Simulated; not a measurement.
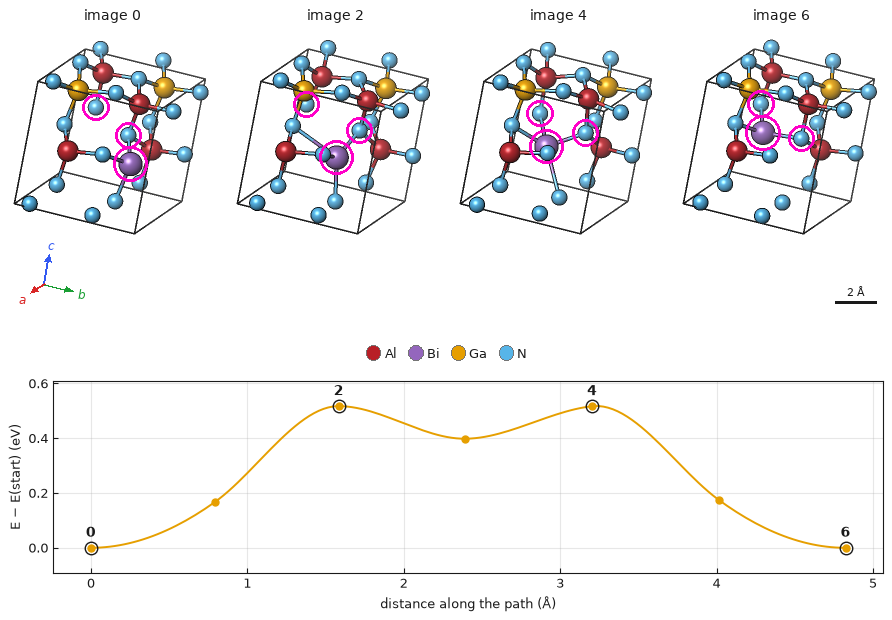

NEB run on a defect cell of composition Al$_{4}$Ga$_{2}$BiN$_{8}$ (15 atoms in the cell). Images are numbered from 0 (start) to 6 (end). The picture is a ball-and-stick view of the simulation cell (origin moved), seen slightly off an axis. The atoms that move most are ringed. Bonds to atoms that aren't drawn are left out.

Theory: DFT PBE, scalar-relativistic, plane waves, PAW. Run with plane-wave cutoff 420 eV; k-point mesh 3 × 3 × 3; Gaussian smearing 0.02 eV; spin collinear; 5 movable images; climbing image.

What happens along the path, and what is the barrier?

Answer. The two ends have the same energy, and the highest point, image 2, lies 0.52 eV above the start. The profile has 2 maxima (images 2, 4) with a dip at image 3 (+0.40 eV), so the process runs in steps. The path has more than one stage, and so few images may leave a stage unresolved. The Bi atom travels furthest, 3.17 Å from end to end, along [−1 −1 0], on a path that bends up to 0.44 Å away from the straight line. At the highest image its nearest neighbour (N) is 2.06 Å away, against 2.08 Å at the start, and the surrounding atoms stand up to 0.55 Å off the mean of their end positions. The band converged in 12 iterations. The largest component of the band force went from 220 to 0.045 eV/Å. The climbing image converged on the top of the path. Its curvatures weren't checked.

Limits of the set-up: the periodic images lie only 6.3 Å apart, so the values are limited by the cell's size.

Cost: 8.4 min on 4 threads of AMD EPYC 9R14 (Zen 4) (shared host), peak memory 2.3 GiB.
